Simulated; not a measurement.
Geometry relaxation, with input and output: TiGa$_{15}$P$_{16}$ (charge +1) (part 2 of 2)

The same run, continued: TiGa$_{15}$P$_{16}$ (defect cell, 32 atoms in the cell, total charge +1); DFT, PBE, plane waves, PAW, spin-polarised; cutoff 420 eV, 1×1×1 k-mesh, Gaussian smearing of 0.01 eV, collinear spins. The structure derives from a Materials Project entry. It belongs to a series of runs on one base structure; here: Ti on a Ga site (a), charge +1, atoms relaxed at the host's cell, started again with a moment of 2 μB. The settings are looser than a standard set-up, so the numbers are not reference values.

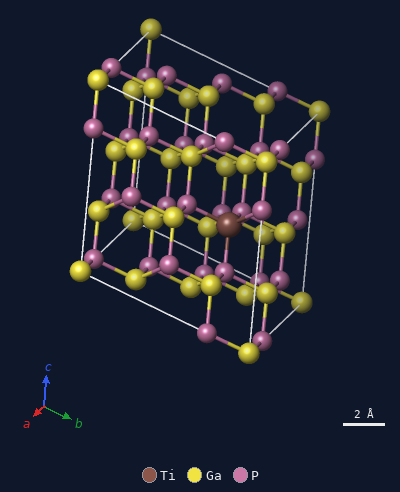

*The geometry at step 2 of the log (ball-and-stick view of the cell of the calculation, seen slightly off an axis).*

### Output, continued
```
--- Charged-cell corrections in eV (Makov–Payne, q = +1.000 e, ε = 12.854) ---
  F (periodic)     = -71354.194068  (uncorrected; the corrections below are reported, never added to it)
  E_corr1          = +0.185144  (monopole, q²α_M/2εL)
  F Makov-Payne    = -71354.008924  (F + E_corr1; no measured alignment; for a localised charge, not one spread in a band: unchecked)
  no potential alignment in this run, which stands beside a crystal: run the host's input off dft write-host-input, and read the two finished runs by dft place-levels (neither reads a slab, a wire or a sheet, whose cell leaves a vacuum)
--- Band table (eV) ---
  k-point 0 ↑: bands = ["-49.9491", "-26.2452", "-26.2450", "-26.2443", "-7.8168", "-7.8168", "-7.8168", "-7.7928", "-7.7902", "-7.7901", "-7.7834", "-7.7833", "-7.7831", "-7.7806", "-7.7805", "-7.7804", "-7.7635", "-7.7634", "-7.7634", "-7.7170", "-7.7170", "-7.7169", "-7.7047", "-7.7046", "-7.6998", "-7.6998", "-7.6997", "-7.6984", "-7.6983", "-7.6983", "-7.6977", "-7.6951", "-7.6951", "-7.6950", "-7.6918", "-7.6917", "-7.6885", "-7.6683", "-7.6682", "-7.6680",
      "-7.6666", "-7.6666", "-7.6665", "-7.6619", "-7.6597", "-7.6596", "-7.6593", "-7.6588", "-7.6587", "-7.6468", "-7.6466", "-7.6465", "-7.6401", "-7.6400", "-7.6400", "-7.6383", "-7.6382", "-7.6382", "-7.6348", "-7.6348", "-7.6347", "-7.6308", "-7.6307", "-7.6305", "-7.6303", "-7.6302", "-7.6302", "-7.6262", "-7.6261", "-7.6243", "-7.6241", "-7.6240", "-7.6186", "-7.5903", "-7.5887", "-7.5883", "-7.5868", "-7.5843", "-7.5842", "-5.3794",
      "-3.6561", "-3.6556", "-3.6553", "-3.6496", "-3.6488", "-3.6483", "-3.6387", "-3.6375", "-3.5877", "-3.5874", "-3.5871", "-3.0966", "-2.5862", "-2.5861", "-2.5860", "0.1829", "0.1834", "0.4725", "1.4290", "1.4293", "1.4297", "1.5048", "1.5055", "1.5061", "1.5063", "1.5070", "1.5649", "1.5651", "1.5655", "3.1318", "3.4974", "3.4978", "3.4990", "3.4994", "3.4999", "3.5568", "3.5574", "3.5583", "3.7803", "3.7804",
      "3.7807", "4.2441", "4.2442", "4.2444", "4.2865", "4.4451", "4.4455", "4.4456", "5.4813", "5.4820", "5.4956", "5.4959", "5.4978", "5.6471", "5.6794", "5.6799", "5.6800", "5.6830", "5.6833", "5.6838", "6.5759", "6.5762", "6.5774", "7.6437", "7.6448", "8.3809", "8.3838", "8.3839", "8.4706", "8.9380", "9.1681", "9.1688", "9.1992", "9.1996", "9.1999", "9.8916", "9.8918", "9.8923", "9.9698", "9.9711",
      "9.9717", "10.3606", "10.3615", "10.3660", "10.3668", "10.3670", "10.9016", "10.9021", "10.9026", "11.2995", "12.4411", "12.4421", "12.4432", "12.4474", "12.4480", "12.4512"]
  k-point 0 ↓: bands = ["-49.9491", "-26.2452", "-26.2450", "-26.2443", "-7.8168", "-7.8168", "-7.8168", "-7.7928", "-7.7902", "-7.7901", "-7.7834", "-7.7833", "-7.7831", "-7.7806", "-7.7805", "-7.7804", "-7.7635", "-7.7634", "-7.7634", "-7.7170", "-7.7170", "-7.7169", "-7.7047", "-7.7046", "-7.6998", "-7.6998", "-7.6997", "-7.6984", "-7.6983", "-7.6983", "-7.6977", "-7.6951", "-7.6951", "-7.6950", "-7.6918", "-7.6917", "-7.6885", "-7.6683", "-7.6682", "-7.6680",
      "-7.6666", "-7.6666", "-7.6665", "-7.6619", "-7.6597", "-7.6596", "-7.6593", "-7.6588", "-7.6587", "-7.6468", "-7.6466", "-7.6465", "-7.6401", "-7.6400", "-7.6400", "-7.6383", "-7.6382", "-7.6382", "-7.6348", "-7.6348", "-7.6347", "-7.6308", "-7.6307", "-7.6305", "-7.6303", "-7.6302", "-7.6302", "-7.6262", "-7.6261", "-7.6243", "-7.6241", "-7.6240", "-7.6186", "-7.5903", "-7.5887", "-7.5883", "-7.5868", "-7.5843", "-7.5842", "-5.3794",
      "-3.6561", "-3.6556", "-3.6553", "-3.6496", "-3.6488", "-3.6483", "-3.6387", "-3.6375", "-3.5877", "-3.5874", "-3.5871", "-3.0966", "-2.5862", "-2.5861", "-2.5860", "0.1829", "0.1834", "0.4725", "1.4290", "1.4293", "1.4297", "1.5048", "1.5055", "1.5061", "1.5063", "1.5070", "1.5649", "1.5651", "1.5655", "3.1318", "3.4974", "3.4978", "3.4990", "3.4994", "3.4999", "3.5568", "3.5574", "3.5583", "3.7803", "3.7804",
      "3.7807", "4.2441", "4.2442", "4.2444", "4.2865", "4.4451", "4.4455", "4.4456", "5.4813", "5.4820", "5.4956", "5.4959", "5.4978", "5.6471", "5.6794", "5.6799", "5.6800", "5.6831", "5.6833", "5.6838", "6.5759", "6.5762", "6.5774", "7.6437", "7.6448", "8.3809", "8.3838", "8.3839", "8.4706", "8.9380", "9.1681", "9.1688", "9.1992", "9.1996", "9.1999", "9.8916", "9.8918", "9.8923", "9.9698", "9.9711",
      "9.9717", "10.3606", "10.3615", "10.3660", "10.3668", "10.3670", "10.9016", "10.9021", "10.9026", "11.2995", "12.4411", "12.4421", "12.4432", "12.4474", "12.4480", "12.4512"]
--- Relaxed structure (2 steps of the walk, 2 accepted, 0 SCFs on fresh bases) ---
  F+E_penalty+E_count = -71354.19406833 eV   max|allowed force component| = 8.571e-3 eV/Å
  atoms:
    - { symbol: Ti, position: [0.7490163594999999, 0.7492951254, 0.49951580639999993] }
    - { symbol: Ga, position: [0.4999264168999999, 0.0018384851999999814, 0.4994551080999999] }
    - { symbol: Ga, position: [0.5001898406999999, 0.7494212596, 0.7520456097999999] }
    - { symbol: Ga, position: [0.2490404837, 0.24925251640000004, 0.49956714059999996] }
    - { symbol: Ga, position: [0.2506624687, -0.0016604705999999636, 0.7486480442999999] }
    - { symbol: Ga, position: [0.24892548929999997, 0.7492881364, -0.0005316599999999894] }
    - { symbol: Ga, position: [0.0016265774999999862, 0.5002864139, 0.4995997652999999] }
    - { symbol: Ga, position: [-0.002150738199999974, 0.25067069350000004, 0.7483497215000001] }
    - { symbol: Ga, position: [-0.0019124378, -0.0015818348000000001, 0.0012046486999999998] }
    - { symbol: Ga, position: [0.0014661888999999706, 0.7492748419999999, 0.2506233446999999] }
    - { symbol: Ga, position: [0.7490490098999999, 0.500387265, 0.7521737074999999] }
    - { symbol: Ga, position: [0.7488482848999999, 0.24930170649999994, -0.0005769379999999991] }
    - { symbol: Ga, position: [0.7489113431999999, 0.0019600389999999968, 0.2504989234999999] }
    - { symbol: Ga, position: [0.4963626689, 0.49686047050000004, -0.0021086114999999996] }
    - { symbol: Ga, position: [0.4964427222999999, 0.24795433699999997, 0.247098861] }
    - { symbol: Ga, position: [0.24725630199999996, 0.49672685279999995, 0.24683610199999997] }
    - { symbol: P, position: [-0.002308278900000016, -0.0020798490999999752, 0.7482602927999998] }
    - { symbol: P, position: [0.7488959865, 0.24915491589999994, 0.7493912435999999] }
    - { symbol: P, position: [0.7490443875999999, -0.0005913447000000516, -0.0005475551999999939] }
    - { symbol: P, position: [0.49900484269999995, 0.49934046949999994, 0.749406205] }
    - { symbol: P, position: [0.4990370592, 0.2495476874, -0.0003374494999999894] }
    - { symbol: P, position: [0.4988861432999999, -0.000683384499999995, 0.24952141189999993] }
    - { symbol: P, position: [0.24910010320000003, 0.7494014032999999, 0.7495730364999998] }
    - { symbol: P, position: [0.24889694099999998, 0.49928079959999994, -0.0005612092999999763] }
    - { symbol: P, position: [0.2490373069, 0.249489303, 0.2497141142] }
    - { symbol: P, position: [0.24895117400000005, -0.0007229538999999896, 0.4996418137] }
    - { symbol: P, position: [-0.0010045131000000485, 0.7493670415, -0.00043239060000010987] }
    - { symbol: P, position: [-0.0012262967999999985, 0.4992269496, 0.2494605798] }
    - { symbol: P, position: [-0.0009379146000000199, 0.249196465, 0.4995073132] }
    - { symbol: P, position: [0.7488903343999999, 0.7493989214, 0.2508113882] }
    - { symbol: P, position: [0.7491611229999999, 0.5006817243, 0.4996403022] }
    - { symbol: P, position: [0.5002756105, 0.7492533414, 0.4993487175] }
--- Löwdin populations: 32 sites ---
  site symbol       q [e]    m [muB]
     0     Ti     11.1735    -0.0000
     1     Ga     12.9018    -0.0000
     2     Ga     12.9017    -0.0000
     3     Ga     12.8978    -0.0000
     4     Ga     12.9018    -0.0000
     5     Ga     12.8978    -0.0000
     6     Ga     12.9017    -0.0000
     7     Ga     12.9018    -0.0000
     8     Ga     12.9017    -0.0000
     9     Ga     12.9017    -0.0000
    10     Ga     12.9018    -0.0000
    11     Ga     12.8978    -0.0000
    12     Ga     12.9017    -0.0000
    13     Ga     12.9018    -0.0000
    14     Ga     12.9017    -0.0000
    15     Ga     12.9017    -0.0000
    16      P      5.1442     0.0000
    17      P      4.9950     0.0000
    18      P      4.9950     0.0000
    19      P      4.9950     0.0000
    20      P      4.9951     0.0000
    21      P      4.9950     0.0000
    22      P      4.9950     0.0000
    23      P      4.9950     0.0000
    24      P      4.9949     0.0000
    25      P      4.9950     0.0000
    26      P      4.9950     0.0000
    27      P      4.9950     0.0000
    28      P      4.9949     0.0000
    29      P      5.1442     0.0000
    30      P      5.1442     0.0000
    31      P      5.1442     0.0000
  spilling = 0.002780 (of n_electrons = 286.000000)
```

### File populations.tsv
```
# site	symbol	l	j	q_up	q_dn
# orbitals = lowdin
# n_electrons = 286.000000
# spilling = 0.002780
0	Ti	0_3S	-	0.958992	0.958992
0	Ti	0_4S	-	0.291259	0.291259
0	Ti	1_3P	-	2.990654	2.990654
0	Ti	2_3D	-	1.345866	1.345873
1	Ga	0_4S	-	0.544485	0.544486
1	Ga	1_4P	-	0.913792	0.913792
1	Ga	2_3D	-	4.992639	4.992639
2	Ga	0_4S	-	0.544576	0.544577
2	Ga	1_4P	-	0.913648	0.913648
2	Ga	2_3D	-	4.992649	4.992649
3	Ga	0_4S	-	0.543467	0.543467
3	Ga	1_4P	-	0.912769	0.912769
3	Ga	2_3D	-	4.992660	4.992660
4	Ga	0_4S	-	0.544519	0.544519
4	Ga	1_4P	-	0.913758	0.913758
4	Ga	2_3D	-	4.992641	4.992641
5	Ga	0_4S	-	0.543580	0.543580
5	Ga	1_4P	-	0.912657	0.912657
5	Ga	2_3D	-	4.992672	4.992672
6	Ga	0_4S	-	0.544608	0.544608
6	Ga	1_4P	-	0.913594	0.913594
6	Ga	2_3D	-	4.992651	4.992651
7	Ga	0_4S	-	0.544567	0.544567
7	Ga	1_4P	-	0.913665	0.913665
7	Ga	2_3D	-	4.992648	4.992648
8	Ga	0_4S	-	0.544551	0.544551
8	Ga	1_4P	-	0.913672	0.913672
8	Ga	2_3D	-	4.992645	4.992645
9	Ga	0_4S	-	0.544617	0.544617
9	Ga	1_4P	-	0.913600	0.913601
9	Ga	2_3D	-	4.992653	4.992653
10	Ga	0_4S	-	0.544578	0.544578
10	Ga	1_4P	-	0.913661	0.913661
10	Ga	2_3D	-	4.992648	4.992648
11	Ga	0_4S	-	0.543539	0.543539
11	Ga	1_4P	-	0.912694	0.912694
11	Ga	2_3D	-	4.992667	4.992667
12	Ga	0_4S	-	0.544614	0.544615
12	Ga	1_4P	-	0.913567	0.913567
12	Ga	2_3D	-	4.992651	4.992651
13	Ga	0_4S	-	0.544558	0.544558
13	Ga	1_4P	-	0.913683	0.913684
13	Ga	2_3D	-	4.992646	4.992646
14	Ga	0_4S	-	0.544620	0.544620
14	Ga	1_4P	-	0.913594	0.913594
14	Ga	2_3D	-	4.992653	4.992653
15	Ga	0_4S	-	0.544585	0.544586
15	Ga	1_4P	-	0.913602	0.913602
15	Ga	2_3D	-	4.992648	4.992648
16	P	0_3S	-	0.694572	0.694572
16	P	1_3P	-	1.877542	1.877540
17	P	0_3S	-	0.661760	0.661760
17	P	1_3P	-	1.835760	1.835760
18	P	0_3S	-	0.661727	0.661727
18	P	1_3P	-	1.835762	1.835762
19	P	0_3S	-	0.661713	0.661713
19	P	1_3P	-	1.835790	1.835790
20	P	0_3S	-	0.661763	0.661763
20	P	1_3P	-	1.835768	1.835767
21	P	0_3S	-	0.661798	0.661798
21	P	1_3P	-	1.835713	1.835713
22	P	0_3S	-	0.661785	0.661785
22	P	1_3P	-	1.835733	1.835733
23	P	0_3S	-	0.661780	0.661780
23	P	1_3P	-	1.835722	1.835721
24	P	0_3S	-	0.661674	0.661674
24	P	1_3P	-	1.835798	1.835798
25	P	0_3S	-	0.661713	0.661713
25	P	1_3P	-	1.835800	1.835800
26	P	0_3S	-	0.661791	0.661791
26	P	1_3P	-	1.835716	1.835716
27	P	0_3S	-	0.661726	0.661726
27	P	1_3P	-	1.835781	1.835781
28	P	0_3S	-	0.661687	0.661687
28	P	1_3P	-	1.835779	1.835778
29	P	0_3S	-	0.694553	0.694553
29	P	1_3P	-	1.877551	1.877549
30	P	0_3S	-	0.694498	0.694497
30	P	1_3P	-	1.877587	1.877586
31	P	0_3S	-	0.694577	0.694577
31	P	1_3P	-	1.877522	1.877521
```

### Trajectory as extended XYZ (Å, eV, eV/Å), 2 frames, from step=1 to step=2
```
32
Lattice="-5.5051 5.5051 -5.5051 -5.5051 -5.5051 5.5051 5.5051 5.5051 5.5051" Properties=species:S:1:pos:R:3:forces:R:3 step=1 energy=-71354.19407
Ti   -5.4985    2.7484    2.7514   -0.0006  -0.0002  -0.0005
Ga   -0.0127    5.4916    0.0075    0.0054   0.0027  -0.0028
Ga   -2.7392    2.7681    5.5121    0.0025  -0.0070  -0.0024
Ga    0.0070    2.7490    2.7513    0.0001   0.0006   0.0011
Ga    2.7506    5.5105    2.7323    0.0024  -0.0047   0.0086
Ga   -5.4982   -2.7575    2.7516   -0.0011   0.0011   0.0012
Ga   -0.0127    0.0052    5.4955   -0.0013  -0.0017   0.0017
Ga    2.7516    2.7279    5.5116    0.0019   0.0072   0.0006
Ga    0.0259    0.0048    0.0085   -0.0017  -0.0027  -0.0036
Ga   -2.7532   -2.7371    5.4965   -0.0015  -0.0062   0.0032
Ga   -2.7375    5.5097    2.7719   -0.0011  -0.0018  -0.0074
Ga   -5.4981    2.7469   -2.7532   -0.0010   0.0001  -0.0009
Ga   -2.7546    5.4911   -2.7330    0.0020   0.0018  -0.0050
Ga   -5.4794   -0.0143   -0.0089   -0.0025   0.0041   0.0023
Ga   -2.7377    2.7283   -0.0076   -0.0026   0.0047  -0.0012
Ga   -2.7369   -0.0145    2.7322   -0.0032   0.0041   0.0047
P     4.1434    4.1180    4.1205   -0.0062   0.0034   0.0041
P    -1.3689    6.8766    1.3744   -0.0050  -0.0004   0.0076
P    -4.1233    4.1238   -4.1298    0.0046   0.0037   0.0037
P    -1.3704    4.1237    4.1274    0.0015   0.0034   0.0042
P    -4.1229    1.3716   -1.3753    0.0047  -0.0007  -0.0038
P    -1.3690    4.1238   -1.3765   -0.0062  -0.0038  -0.0012
P    -1.3704    1.3723    6.8807    0.0028   0.0028  -0.0070
P    -4.1219   -1.3815    1.3753    0.0024  -0.0023  -0.0014
P    -1.3697    1.3722    1.3772   -0.0013  -0.0026  -0.0068
P     1.3841    4.1251    1.3761   -0.0026  -0.0025  -0.0055
P    -4.1222   -4.1333    4.1285    0.0025   0.0035   0.0033
P    -1.3682   -1.3817    4.1284   -0.0033   0.0054   0.0001
P     1.3832    1.3728    4.1269    0.0005  -0.0065   0.0046
P    -6.8675    1.3779    1.3835   -0.0044  -0.0025  -0.0053
P    -4.1300    4.1185    1.3827    0.0063   0.0015  -0.0025
P    -4.1298    1.3783    4.1196    0.0059  -0.0043   0.0062
32
Lattice="-5.5051 5.5051 -5.5051 -5.5051 -5.5051 5.5051 5.5051 5.5051 5.5051" Properties=species:S:1:pos:R:3:forces:R:3 step=2 energy=-71354.19407
Ti   -5.4985    2.7484    2.7514   -0.0006  -0.0002  -0.0005
Ga   -0.0127    5.4916    0.0075    0.0054   0.0027  -0.0028
Ga   -2.7392    2.7681    5.5121    0.0025  -0.0070  -0.0024
Ga    0.0070    2.7490    2.7513    0.0001   0.0006   0.0011
Ga    2.7506    5.5105    2.7323    0.0024  -0.0047   0.0086
Ga   -5.4982   -2.7575    2.7516   -0.0011   0.0011   0.0012
Ga   -0.0127    0.0052    5.4955   -0.0013  -0.0017   0.0017
Ga    2.7516    2.7279    5.5116    0.0019   0.0071   0.0007
Ga    0.0259    0.0048    0.0085   -0.0016  -0.0027  -0.0036
Ga   -2.7532   -2.7371    5.4965   -0.0015  -0.0062   0.0032
Ga   -2.7375    5.5097    2.7719   -0.0010  -0.0018  -0.0073
Ga   -5.4981    2.7469   -2.7532   -0.0010   0.0001  -0.0009
Ga   -2.7546    5.4911   -2.7330    0.0020   0.0017  -0.0049
Ga   -5.4794   -0.0143   -0.0089   -0.0025   0.0041   0.0023
Ga   -2.7377    2.7283   -0.0076   -0.0026   0.0047  -0.0012
Ga   -2.7369   -0.0145    2.7322   -0.0032   0.0041   0.0046
P     4.1434    4.1180    4.1205   -0.0061   0.0033   0.0039
P    -1.3689    6.8766    1.3744   -0.0050  -0.0004   0.0076
P    -4.1233    4.1238   -4.1298    0.0045   0.0036   0.0037
P    -1.3704    4.1237    4.1274    0.0015   0.0034   0.0041
P    -4.1229    1.3716   -1.3753    0.0047  -0.0007  -0.0038
P    -1.3690    4.1238   -1.3765   -0.0062  -0.0038  -0.0012
P    -1.3704    1.3723    6.8807    0.0028   0.0028  -0.0070
P    -4.1219   -1.3815    1.3753    0.0024  -0.0022  -0.0014
P    -1.3697    1.3722    1.3772   -0.0013  -0.0026  -0.0068
P     1.3841    4.1251    1.3761   -0.0026  -0.0025  -0.0055
P    -4.1222   -4.1333    4.1285    0.0025   0.0034   0.0033
P    -1.3682   -1.3817    4.1284   -0.0033   0.0054   0.0002
P     1.3832    1.3728    4.1269    0.0005  -0.0065   0.0046
P    -6.8675    1.3779    1.3835   -0.0043  -0.0024  -0.0052
P    -4.1300    4.1185    1.3827    0.0062   0.0013  -0.0023
P    -4.1298    1.3783    4.1196    0.0057  -0.0041   0.0061
```

Run time: the PBE relaxation behind this (32 atoms in its input) took 18 s of wall time on 4 threads of Arm Neoverse V1, with a peak memory of 1 GiB. The command was `dft run input.yaml --threads 4 --pin off --max-ram 8192MiB --backend cpu --events-out ev --progress --plain --runs-dir out`. The machine was shared, and the program was a development build.
